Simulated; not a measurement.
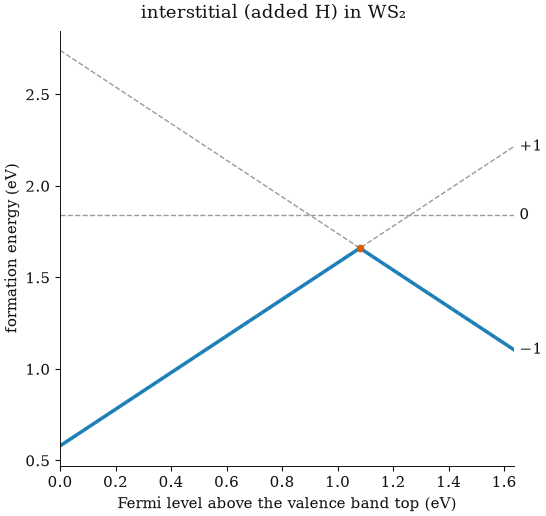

Caption: Formation energy of each charge state against the Fermi level for interstitial (added H) in WS₂. The thick line follows the lowest charge state; the axis spans the host's computed gap.

The stable charge changes at 1.08 eV (+1/−1) above the valence band top. Of the charges run, the lowest is +1 at the valence band top, +1 at mid-gap and −1 at the conduction band bottom, 1.64 eV higher. Charge 0 is never the lowest although its neighbours on both sides are, a negative-U behaviour. With the Fermi level at mid-gap the formation energy is 1.4 eV against the elements' standard states.

Computed with an electronic-structure code: charge states of a point defect in a periodic supercell, each relaxed, energies over the elements' standard states with the Fermi level at the host's valence band top, point-charge and potential alignment terms added, no band filling term, levels over that top; plane waves with PAW datasets; energies extrapolated to zero smearing. Level: PBE, allowed.

host atoms in supercell 15; wave cutoff 420 eV; k mesh 3×2×3; occupations Gaussian; smearing width 0.01 eV; k shift (0, 0.5, 0) (mesh steps); start displacement 0 Å; defect kind interstitial; removed element none; added element H; defect place (0.8125, 0.8438, 0.8438) (fraction of the host cell vector); host gap 1.635 eV; static dielectric xx yy zz (11.59, 11.59, 3.21).

Structure:
```
CELL_PARAMETERS angstrom
1.59390 0.92020 7.47440
-1.59390 0.92020 7.47440
0.00000 -1.84040 7.47440
ATOMIC_POSITIONS crystal
W 0.00070 0.00070 0.00070
S 0.40410 0.40410 0.40410
S 0.26390 0.26390 0.26390
```

Keep in mind: a crossing between the sampled k points may be missed; charged cell in a neutralising background; coarse k mesh; odd k mesh can miss points on the zone edge; potential alignment in doubt; small supercell; symmetry that the supercell leaves at the site kept; weakly bound, no dispersion correction.

Input of one of the runs behind the figure:
```
crystal:
  lattice:
    - [4.781620989, -2.7606701652, 0.0]
    - [1.593873663, -0.9202233884, -7.4744493696]
    - [6.375494652, 5.5213403304, 0.0]
  atoms:
    - { symbol: W, position: [-0.0027548056, 0.9861999805, 1.0040935754] }
    - { symbol: W, position: [0.3972066963, 0.990697012, 0.2031158592] }
    - { symbol: W, position: [0.7998140947, 0.9922543015, 0.4045067707] }
    - { symbol: W, position: [0.2006975364, 0.998459431, 0.5993369669] }
    - { symbol: W, position: [0.5972614978, 0.9857819221, 0.8040908174] }
    - { symbol: S, position: [0.4004749707, 0.7774226842, 1.0056324057] }
    - { symbol: S, position: [0.7990602099, 0.7805762093, 0.2071549949] }
    - { symbol: S, position: [0.2011096823, 0.7821682726, 0.4056786871] }
    - { symbol: S, position: [0.5976628229, 0.7811918618, 0.6016505326] }
    - { symbol: S, position: [-0.0112412307, 0.761818316, 0.8165771635] }
    - { symbol: S, position: [0.261600093, 0.1983887562, 1.0015240352] }
    - { symbol: S, position: [0.6632624611, 0.199867854, 0.2019234821] }
    - { symbol: S, position: [0.0627386338, 0.2051269453, 0.4003100185] }
    - { symbol: S, position: [0.4649581473, 0.2031248984, 0.6039279795] }
    - { symbol: S, position: [0.8607796326, 0.1963494382, 0.8043417484] }
    - { symbol: H, position: [0.8821195574, 0.630072117, 0.929884963] }
  host:
    lattice:
      - [1.593873663, 0.9202233884, 7.4744493696]
      - [-1.593873663, 0.9202233884, 7.4744493696]
      - [0.0, -1.8404467768, 7.4744493696]
    atoms:
      - { symbol: W, position: [0.0006774491, 0.0006774491, 0.0006774491] }
      - { symbol: S, position: [0.4040742703, 0.4040742703, 0.4040742703] }
      - { symbol: S, position: [0.2639482806, 0.2639482806, 0.2639482806] }
total_charge: -1
basis:
  ecutwfc: 420
  xc_grid: 2
kpoints:
  mp_grid: { grid: [3, 2, 3], shift: [0.0, 0.5, 0.0] }
hamiltonian:
  xc: pbe
scf:
  occupations: { method: gaussian, width: 0.01 }
output:
  forces: true
  stress: false
  eigenvalues: true
  charged_corrections:
    defect_position: [0.83125, 0.5, 0.99375]
    epsilon: [[11.5894, 0.0, 0.0], [0.0, 11.5894, 0.0], [0.0, 0.0, 3.2073]]
  write_density: true
  write_potential: true
  elf: true
  volumetric_format: npy
relax:
  adjacent_minimum: "off"
  f_tol: 0.025
  max_steps: 45
```

Command:
```bash
dft run input.yaml --threads 4 --pin off --max-ram 10240MiB --backend cpu --events-out ev --progress --plain --runs-dir out
```

Wall times: PBE single point (15 atoms), 7.1 s on 4 threads of Arm Neoverse N1; PBE relaxation (3 runs, 16 atoms), 34 s to 5.4 min each on 4 threads of Intel Xeon at 2.7 GHz. Each time covers all that its run computed. The machines were shared with other jobs. The program was a development build.
